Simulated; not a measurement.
# WN2: a line through a two-coordinate scan

Aim: follow the energy of WN₂ (P-6m2, No. 187; 3 atoms in the cell) along one coordinate, lattice constant a (and b), with the other held at lattice constant c = 3.661 Å.

Method: DFT LDA, scalar-relativistic, plane waves, PAW.

16 further runs of the same task are left out: 1 that didn't finish, 15 set aside as unsound or not needed.

## 1. The starting structure

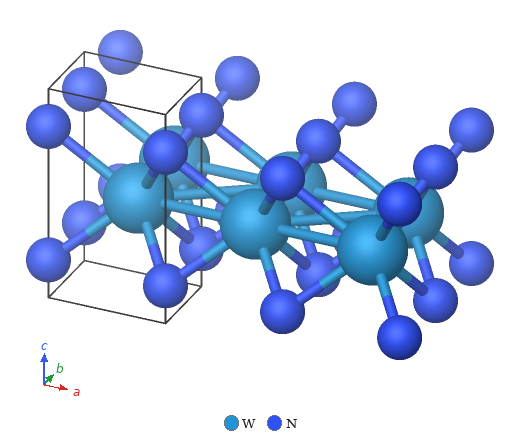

Start, viewed slightly off an axis; tungsten blue, nitrogen blue. 3×2×1 cells are drawn. Atoms on the faces are drawn again on the opposite ones.

Structure file:

```cif
data_structure
_symmetry_space_group_name_H-M 'P-6m2'
_symmetry_Int_Tables_number 187
_cell_length_a 2.8778
_cell_length_b 2.8778
_cell_length_c 3.8673
_cell_angle_alpha 90.000
_cell_angle_beta 90.000
_cell_angle_gamma 120.000
_cell_volume 27.74
loop_
_atom_site_label
_atom_site_type_symbol
_atom_site_symmetry_multiplicity
_atom_site_Wyckoff_symbol
_atom_site_fract_x
_atom_site_fract_y
_atom_site_fract_z
_atom_site_occupancy
W1 W 1 f 0.66667 0.33333 0.50000 1
N1 N 2 g 0.00000 0.00000 0.81952 1
```

It goes back to an entry of the Materials Project, which need not be the stable form.

It is the result of an earlier relaxation at this level (volume 9.25 Å³/atom; gap on the mesh: 1.26 eV).

## 2. The scan

The energy is mapped over the lattice constants a and c of the conventional cell.

- lattice constant a (and b): 7 values from 2.676 to 3.079 Å
- lattice constant c: 7 values from 3.558 to 4.177 Å

Nothing else is relaxed (fractional coordinates fixed). Energies count from the relaxed crystal. Points are written as (first, second).

## 3. Point (2.676 Å, 3.661 Å)

Contents of input.yaml:

```yaml
crystal:
  lattice:
    - [2.6764, 0.0, 0.0]
    - [-1.3382, 2.3178303907, 0.0]
    - [0.0, 0.0, 3.6611]
  atoms:
    - { symbol: W, position: [0.6666666667, 0.3333333333, 0.5] }
    - { symbol: "N", position: [0.0, 0.0, 0.8195164678] }
    - { symbol: "N", position: [0.0, 0.0, 0.1804835322] }
basis:
  ecutwfc: 520.0
kpoints:
  mp_grid: { grid: [12, 12, 8] }
hamiltonian:
  xc: lda
  pseudopotentials: { kind: paw }
scf:
  occupations: { method: gaussian, width: 0.05 }
output:
  forces: true
  stress: true
  eigenvalues: true
```

On the command line:

```console
dft run input.yaml --threads 1 --pin off --max-ram 2048MiB --backend cpu --events-out ev --progress --plain --runs-dir out
```

The program printed, shortened:

```text
Warning: RAYON_NUM_THREADS=1 ignored (pool sized by the plan → 1); use --threads N
[...]
Pseudopotentials: kind: paw
Pseudopotential: W, paw, valence charge 14, recommended cutoff 420 eV (normal), W.paw
Pseudopotential: N, paw, valence charge 5, recommended cutoff 420 eV (normal), N.paw
Functional definition: SPW92
[...]
Crystal: 3 atoms, lattice volume = 22.711 Å³
Basis set: ecut = 520 eV, 601 PW (Γ)
Bands: 16, of which v1, the nominal top of the filled ones, is band 12 counted from 1 (11 counted from 0)
Symmetry: 12 space group operations
Space group: P-6m2 (ITA 187), of the structure as read, at distance tolerance 2.8e-5 Å
k-points: 95 of 1152 (time reversal used)
[...]
SCF iter   1: F=—  HF=-10877.638717 eV  |F-HF|=—  |Δ(HF+E_count)|=         —  Δρ=3.12e-2  dr2=1.70e-1  ethr=1.77e-3  ⟨swp⟩=6.0  Hψ=8373  notcnv=0
[...]
SCF iter   6: F=-10877.597243 eV  HF=-10877.597243 eV  |F-HF|=1.67e-9  |Δ(HF+E_count)|=   1.33e-8  Δρ=6.07e-6  dr2=2.89e-9  ethr=4.17e-10  ⟨swp⟩=6.3  Hψ=7637  notcnv=0
[...]
SCF converged after 6 iterations
Free energy (F): -10877.597243 eV
[...]
E sigma→0 (E₀):  -10877.597243 eV
Fermi energy:    23.839991 eV
[...]
--- Forces (eV/Å), atoms counted from 1 ---
  atom   1  W     -0.00000000    -0.00000000     0.00000000
  atom   2  N     -0.00000000    -0.00000000     1.64941448
  atom   3  N     -0.00000000    -0.00000000    -1.64941448
[...]
--- Stress (GPa, compression-positive) ---
      117.910074       0.000000      -0.000000
       -0.000000     117.910074       0.000000
       -0.000000       0.000000     134.610820
  P = ⅓ Tr σ = 123.4770 GPa (1234.770 kbar)
--- Band table (eV; the first three rows and the last of 95) ---
  k-point 0: bands = ["-51.3749", "-16.0338", "-15.1929", "-15.1929", "0.0150", "9.6811", "11.1812", "15.5816", "15.5816", "20.4790", "20.4790", "21.2907", "24.5637", "24.5637", "27.3901", "28.4109"]
[...]
```

It took 8.1 s on 1 thread of Arm Neoverse N1, shared host; peak memory 0.32 GiB.

That is 538 meV/atom from the zero.

## 4. Grid point (2.744 Å, 3.661 Å)

Changes to input.yaml since step 3:

```diff
@@ -2,4 +2,4 @@
   lattice:
-    - [2.6764, 0.0, 0.0]
-    - [-1.3382, 2.3178303907, 0.0]
+    - [2.7435, 0.0, 0.0]
+    - [-1.37175, 2.3759406953, 0.0]
     - [0.0, 0.0, 3.6611]
@@ -22 +22,5 @@
   eigenvalues: true
+  write_density: true
+  write_potential: true
+  elf: true
+  volumetric_format: npy
```

On the command line:

```console
dft run input.yaml --threads 1 --pin off --max-ram 2048MiB --backend cpu --events-out ev --progress --plain --runs-dir out
```

The program printed, shortened:

```text
Warning: RAYON_NUM_THREADS=1 ignored (pool sized by the plan → 1); use --threads N
[...]
[... 4 set-up lines as earlier in the session ...]
[...]
Crystal: 3 atoms, lattice volume = 23.864 Å³
Basis set: ecut = 520 eV, 637 PW (Γ)
Bands: 16, of which v1, the nominal top of the filled ones, is band 12 counted from 1 (11 counted from 0)
[... 1 set-up line as earlier in the session ...]
Space group: P-6m2 (ITA 187), of the structure as read, at distance tolerance 2.9e-5 Å
k-points: 95 of 1152 (time reversal used)
[...]
SCF iter   1: F=—  HF=-10878.315695 eV  |F-HF|=—  |Δ(HF+E_count)|=         —  Δρ=2.66e-2  dr2=1.24e-1  ethr=1.77e-3  ⟨swp⟩=6.0  Hψ=8280  notcnv=0
[...]
SCF iter   6: F=-10878.285977 eV  HF=-10878.285977 eV  |F-HF|=6.24e-10  |Δ(HF+E_count)|=   1.10e-8  Δρ=5.61e-6  dr2=1.95e-9  ethr=4.17e-10  ⟨swp⟩=10.8  Hψ=11657  notcnv=0
[...]
SCF converged after 6 iterations
Free energy (F): -10878.285977 eV
[...]
E sigma→0 (E₀):  -10878.285977 eV
Fermi energy:    22.563916 eV
[...]
--- Forces (eV/Å), atoms counted from 1 ---
  atom   1  W     -0.00000000     0.00000000     0.00000000
  atom   2  N     -0.00000000     0.00000000     0.46102940
  atom   3  N     -0.00000000     0.00000000    -0.46102940
[...]
--- Stress (GPa, compression-positive) ---
       75.178193      -0.000000      -0.000000
        0.000000      75.178193       0.000000
       -0.000000       0.000000     108.130943
  P = ⅓ Tr σ = 86.1624 GPa (861.624 kbar)
--- Band table (eV; the first three rows and the last of 95) ---
  k-point 0: bands = ["-52.6547", "-17.1808", "-16.5828", "-16.5828", "-0.9068", "8.7865", "10.0779", "14.4067", "14.4067", "19.2877", "19.2877", "20.1686", "23.2679", "23.2679", "25.7680", "26.9112"]
[...]
```

Wall time 13 s (1 thread of Arm Neoverse N1, shared host); peak memory 0.33 GiB.

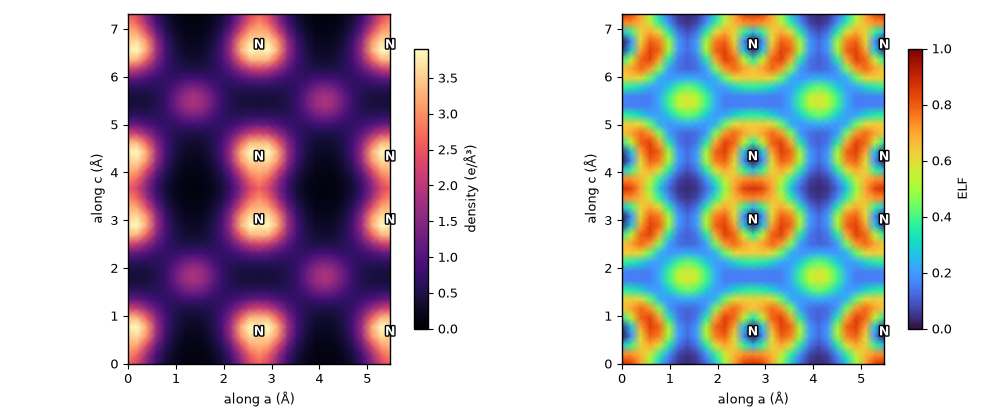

Density (left) and ELF (right) in a lattice plane of the grid's cell (edges 2.74 and 3.66 Å, at 0.000 of the third edge), which holds N. Only atoms in the plane are labelled. Both are smooth fields of the valence electrons: close to the nuclei they are not physical.

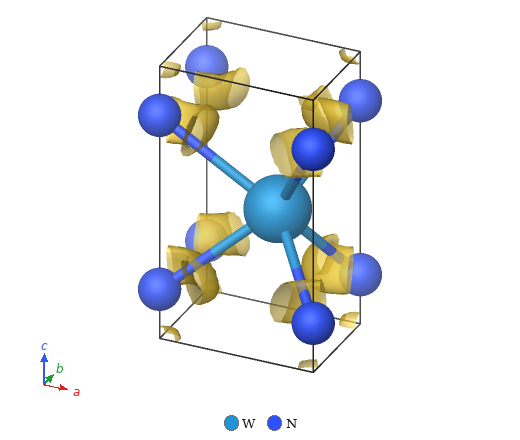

Surface of ELF = 0.79, drawn in one cell.

The highest ELF values outside the cores: 0.87 on the N–N line, 0.7 Å from N; 0.85 on the N–W line, 0.7 Å from N; 0.85 beside N, off the lines to its neighbours, 0.6 Å from N.

Energy on the map's scale: 308 meV/atom.

## 5. Point (2.811 Å, 3.661 Å)

Changes to input.yaml since step 4:

```diff
@@ -2,4 +2,4 @@
   lattice:
-    - [2.7435, 0.0, 0.0]
-    - [-1.37175, 2.3759406953, 0.0]
+    - [2.8107, 0.0, 0.0]
+    - [-1.40535, 2.4341376024, 0.0]
     - [0.0, 0.0, 3.6611]
@@ -22,5 +22 @@
   eigenvalues: true
-  write_density: true
-  write_potential: true
-  elf: true
-  volumetric_format: npy
```

On the command line:

```console
dft run input.yaml --threads 1 --pin off --max-ram 2048MiB --backend cpu --events-out ev --progress --plain --runs-dir out
```

The program printed, shortened:

```text
[...]
SCF converged after 6 iterations
Free energy (F): -10878.708725 eV
[...]
E sigma→0 (E₀):  -10878.708725 eV
Fermi energy:    21.216104 eV
[...]
--- Forces (eV/Å), atoms counted from 1 ---
  atom   1  W      0.00000000     0.00000000     0.00000000
  atom   2  N      0.00000000     0.00000000    -0.51682107
  atom   3  N      0.00000000     0.00000000     0.51682107
[...]
--- Stress (GPa, compression-positive) ---
       40.691172       0.000000       0.000000
       -0.000000      40.691172       0.000000
        0.000000       0.000000      86.596033
  P = ⅓ Tr σ = 55.9928 GPa (559.928 kbar)
--- Band table (eV; the first three rows and the last of 95) ---
  k-point 0: bands = ["-53.8763", "-18.2878", "-17.8823", "-17.8823", "-1.7747", "7.9673", "9.0735", "13.3134", "13.3134", "18.1895", "18.1895", "19.0768", "22.0487", "22.0487", "24.2673", "25.5087"]
[...]
```

Wall time 8.9 s (1 thread of Arm Neoverse N1, shared host); peak memory 0.33 GiB.

On the map this point reads 167 meV/atom.

[end of part 1 of 2]
